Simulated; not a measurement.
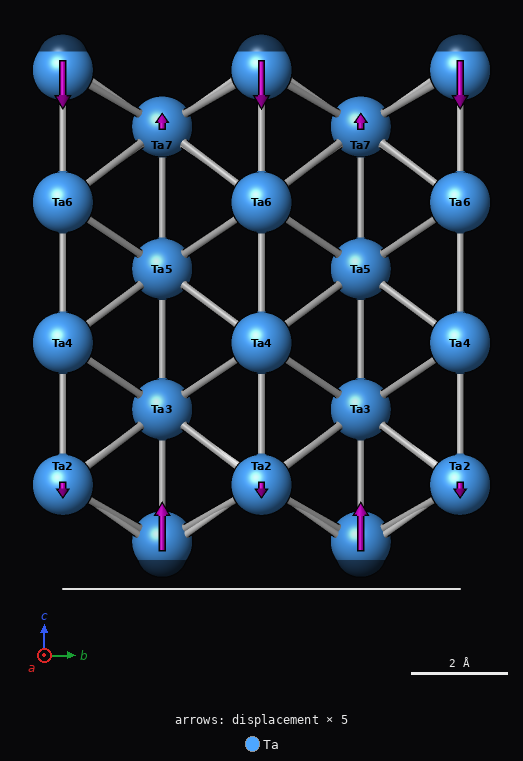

A (1 1 0) slab of Ta as cut from the relaxed bulk, drawn pale, and a changed version of it, drawn solid. The purple arrows show how the atoms are displaced, magnified 5 times. A ball-and-stick model of the 2 × 2 repeat of the cell, outlined in the plane, without the vacuum, seen along the a axis.

Computed with an electronic-structure code, DFT PBEsol, scalar-relativistic, plane waves, PAW. Settings: plane-wave cutoff 420 eV; occupations gaussian; smearing width 0.1 eV; no spin polarisation. The k-mesh is chosen for each cell (12×8×23, 12×8×1).

Question: Describe the change and its computed effect.

Answer: The atoms of the slab are relaxed at the bulk's in-plane cell. The surface energy (mean of the two faces) falls from 2.93 to 2.66 J/m². The top spacing, between the Ta and Ta planes, goes from 1.48 to 1.19 Å (−19.4 %), the bottom one (Ta to Ta) from 1.48 to 1.19 Å (−19.4 %). The lattice vectors keep their values. The largest moves relative to the structure's centre, 0.21 Å, are those of Ta atoms. Some distances before and after: Ta–Ta 2.953 → 2.780 to 3.011 Å.

Wall times, where recorded: PBEsol single point (2 runs), 10 to 74 s each; PBEsol relaxation (8 atoms), 4.6 min. They ran on one thread of Arm Neoverse V2. The times give a sense of scale, and aren't a controlled comparison. The hosts were shared, so the times are rough. The program was a development build.
